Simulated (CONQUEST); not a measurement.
# CsI: 7 runs along one coordinate

System: CsI (4 atoms in the cell).
Method: Kohn-Sham DFT of a periodic cell, PBE, PseudoDojo NC PBE, no spin polarisation (CONQUEST 1.3).

The 7 runs differ only in the geometry, by an even scaling of the cell at fixed fractional positions. The structure derives from a Materials Project entry.

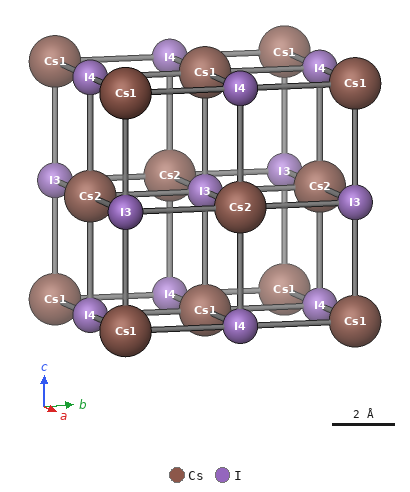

Figure 1. The structure of run 4 (ball-and-stick view of the cell 2 times as large as that of the calculation, set on its symmetry axes, seen slightly off an axis; atoms are numbered from 1 in the order of the input).

**Input of run 4**
```
IO.Title CsI
IO.Coordinates coords.dat
IO.FractionalAtomicCoords T
IO.Iprint 2
IO.Iprint_init 1
General.NumberOfSpecies 2
General.PseudopotentialType hamann
AtomMove.TypeOfRun static
AtomMove.FullStress T
Grid.PointsAlongX 60
Grid.PointsAlongY 60
Grid.PointsAlongZ 80
DM.SolutionMethod diagon
Diag.MPMesh T
Diag.GammaCentred T
Diag.MPMeshX 5
Diag.MPMeshY 5
Diag.MPMeshZ 4
Diag.kT 0.00183747
minE.SCTolerance 1e-6
SC.MaxIters 100
IO.AtomChargeOutput T
%block ChemicalSpeciesLabel
1 132.910 Cs
2 126.900 I
%endblock
```

Command:
```bash
Conquest
```

Lattice vectors (Å) and fractional positions of run 4:
```
   5.522619    0.000000    0.000000
   0.000000    5.522619    0.000000
   0.000000    0.000000    7.810163
Cs  0.000000  0.000000  0.000000
Cs  0.500000  0.500000  0.500000
I   0.000000  0.000000  0.500000
I   0.500000  0.500000  0.000000
```

Run 3 has the same physical settings and fractional positions; its lattice vectors (Å) are:
```
   5.485553    0.000000    0.000000
   0.000000    5.485553    0.000000
   0.000000    0.000000    7.757744
```

**Results, with one run withheld**

| run | volume per atom (Å³) | free energy per atom, from the lowest run given (meV) | pressure (GPa) | gap on the mesh (eV) |
| --- | --- | --- | --- | --- |
| 1 | 55.978 | 8.94 | 0.74 | 4.08 |
| 2 | 57.169 | 4.31 | 0.51 | 4.02 |
| 3 | 58.360 | ? | ? | ? |
| 4 | 59.551 | 0.00 | 0.08 | 3.93 |
| 5 | 60.742 | 0.05 | −0.10 | 3.89 |
| 6 | 61.933 | 1.34 | −0.24 | 3.85 |
| 7 | 63.124 | 3.71 | −0.37 | 3.81 |

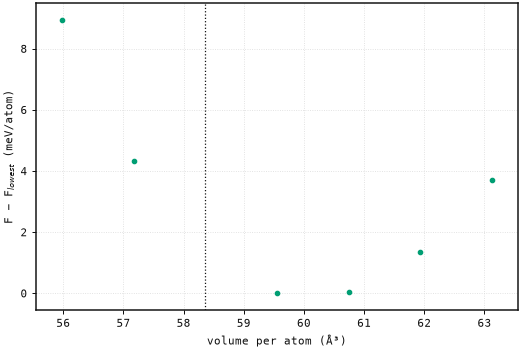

Figure 2. Free energy per atom of the runs given; the dotted line marks run 3.

Estimate the energy of run 3 from the others.

A cubic polynomial in V^(−2/3) (the Birch–Murnaghan form), fitted to the 6 runs given, misses them by at most 0.02 meV per atom. With x = V^(−2/3) − 0.06550 Å⁻², it reads F = −0.031613 + 597.99 x + 8.9429e+05 x² + 3.6853e+06 x³ (meV per atom). At run 3 it gives 1.38 meV per atom, and the run itself gives 1.35. The slope of the fit gives a pressure −dF/dV of 0.28 GPa there, and the run prints 0.29 GPa. The fit has its minimum at 60.114 Å³ per atom, where V d²F/dV² gives 8.96 GPa: the bulk modulus at this level, since symmetry fixes the shape and the positions. The gap on the mesh goes, without turning, from 4.08 eV in run 1 to 3.81 eV in run 7; run 3 has 3.98 eV. These are gaps of this functional on this mesh, which can miss the band edges; they aren't the measured gap.

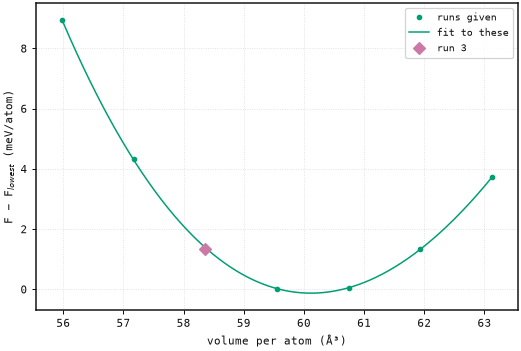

Figure 3. The fit and the withheld run.

**Some lines of the output (run 3)**
```
[...]
      Using Fermi-Dirac smearing
          DFT Total Energy                 :       -72.829893078118630 Ha
          DFT Total Energy                 :       -72.837382672190259 Ha
          DFT Total Energy                 :       -72.837477371379691 Ha
          DFT Total Energy                 :       -72.837505326566884 Ha
          DFT Total Energy                 :       -72.837505977346481 Ha
          DFT Total Energy                 :       -72.837505980531589 Ha
          DFT Total Energy                 :       -72.837505995376404 Ha
      |* DFT total energy        =       -72.837505995376404 Ha
    force: Average pressure:      0.29073017 GPa
```

Notes: With a small basis of atomic orbitals these values can differ much from converged plane-wave results.

Timing: 7 timed runs behind this (PBE equation of state) needed 68 to 79 s of wall time each (median 75 s), on one thread of Intel Xeon Platinum 8488C (Sapphire Rapids). The hosts were shared with other jobs, which can slow a run.
